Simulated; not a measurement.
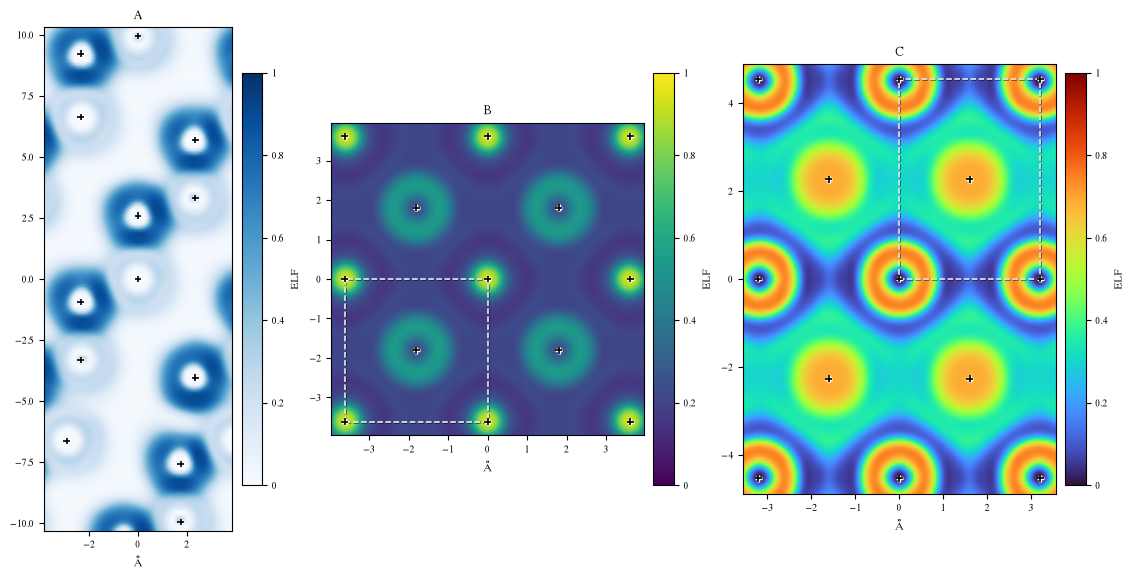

The electron localisation function of 3 systems, each on a plane through atoms (crosses mark nuclei in the plane).

Level of theory: DFT LDA, scalar-relativistic, plane waves, PAW.

System 1: Cu₃Pd, the (100) plane of the conventional cell. Space group Pm-3m; computed without spin polarisation.

System 2: InGaP₂, the (010) plane of the conventional cell. Space group Cm; a cell that goes back to a database of computed crystals (as listed there, or changed since), not necessarily the ambient phase; not relaxed (largest force 0.8 eV/Å); computed pressure about −4 GPa in this cell.

```cif
data_structure
_symmetry_space_group_name_H-M 'P 1'
_symmetry_Int_Tables_number 1
_cell_length_a 7.0230
_cell_length_b 4.0547
_cell_length_c 19.9803
_cell_angle_alpha 90.000
_cell_angle_beta 95.041
_cell_angle_gamma 90.000
_cell_volume 566.77
loop_
_atom_site_label
_atom_site_type_symbol
_atom_site_fract_x
_atom_site_fract_y
_atom_site_fract_z
_atom_site_occupancy
In1 In 0.56712 0.50000 0.26850 1
In2 In 0.06712 0.00000 0.26850 1
In3 In 0.81712 0.00000 0.60183 1
In4 In 0.31712 0.50000 0.60183 1
In5 In 0.56712 0.00000 0.93516 1
In6 In 0.06712 0.50000 0.93516 1
Ga1 Ga 0.69212 0.50000 0.76847 1
Ga2 Ga 0.19212 0.00000 0.76847 1
Ga3 Ga 0.69212 0.00000 0.10180 1
Ga4 Ga 0.19212 0.50000 0.10180 1
Ga5 Ga 0.94212 0.50000 0.43514 1
Ga6 Ga 0.44212 0.00000 0.43514 1
P1 P 0.72196 0.50000 0.88782 1
P2 P 0.22196 0.00000 0.88782 1
P3 P 0.72196 0.00000 0.22116 1
P4 P 0.22196 0.50000 0.22116 1
P5 P 0.97196 0.50000 0.55449 1
P6 P 0.47196 0.00000 0.55449 1
P7 P 0.59955 0.50000 0.39821 1
P8 P 0.09955 0.00000 0.39821 1
P9 P 0.84955 0.00000 0.73154 1
P10 P 0.34955 0.50000 0.73154 1
P11 P 0.84955 0.50000 0.06487 1
P12 P 0.34955 0.00000 0.06487 1
```

System 3: ScPt, the (011̄) plane of the conventional cell. Space group Pm-3m; changed on purpose from its base cell (volume × 0.98, shape and atoms relaxed); computed pressure about 3 GPa in this cell; computed without spin polarisation.

```xyz
2
Lattice="3.2079 0.0000 0.0000 0.0000 3.2079 0.0000 0.0000 0.0000 3.2079" Properties=species:S:1:pos:R:3 pbc="T T T"
Sc    1.6040    1.6040    1.6040
Pt    0.0000    0.0000    0.0000
```

> Match each panel to its system.

Panel A is system 2, InGaP₂: the plane holds In, Ga and P. Ga–P (2.38 Å): the ELF peaks at about 0.90 in the valence shell of P, 0.7 Å from its nucleus, and is about 0.75 at the midpoint. Panel B is system 1, Cu₃Pd: the plane holds Cu and Pd. Cu–Pd (2.55 Å): the ELF is about 0.20 at the midpoint: no shared electron pair shows on this line. Panel C is system 3, ScPt: the plane holds Sc and Pt. Sc–Pt (2.78 Å): the ELF is about 0.30 at the midpoint; no shared electron pair shows on this line.

Wall-clock times: LDA cell relaxation (4 atoms), 38 s on one thread of Arm Neoverse V2; LDA single point (2 runs, 2 to 12 atoms), 5 to 70 s each on 1 to 2 threads of Arm Neoverse V1. Launch command of the longest: `dft run input.yaml --threads 2 --pin off --max-ram 5120MiB --backend cpu --events-out ev --progress --plain --runs-dir out`. This isn't a like-for-like benchmark. The hosts were shared with other jobs. The program was a development build.
